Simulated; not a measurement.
System: CoN, space group F-43m (No. 216).

The cell holds 2 atoms.

Computed with an electronic-structure code: volume and cell lengths of one structure relaxed by several density functionals; plane waves with PAW datasets, Γ-centred k mesh. All runs: no spin polarisation.

- occupations: Gaussian
- smearing width: 0.1 eV

The space group named is that of the starting cell.

Describe the result: the volume by functional. The cases: PBE+D3(BJ); PBE; PBEsol.

PBEsol gives 9.244 Å³/atom, PBE+D3(BJ) 9.416 Å³/atom and PBE 9.582 Å³/atom.

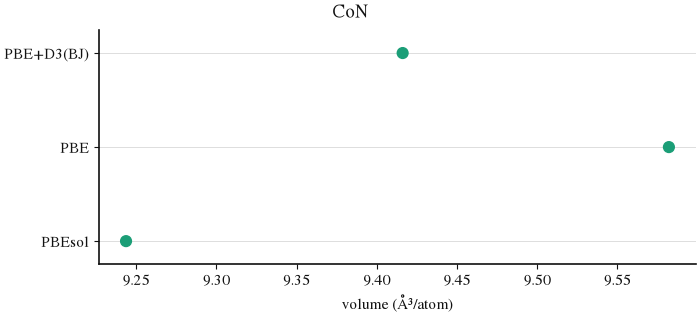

Note: no spin polarisation, a magnetic state may lie lower.

Time and hardware: 3 of the runs behind this (inputs of 2 atoms) took 45 to 50 s of wall time each, on one thread of Arm Neoverse V1. The hosts were shared, so the times are rough. The program was a development build.
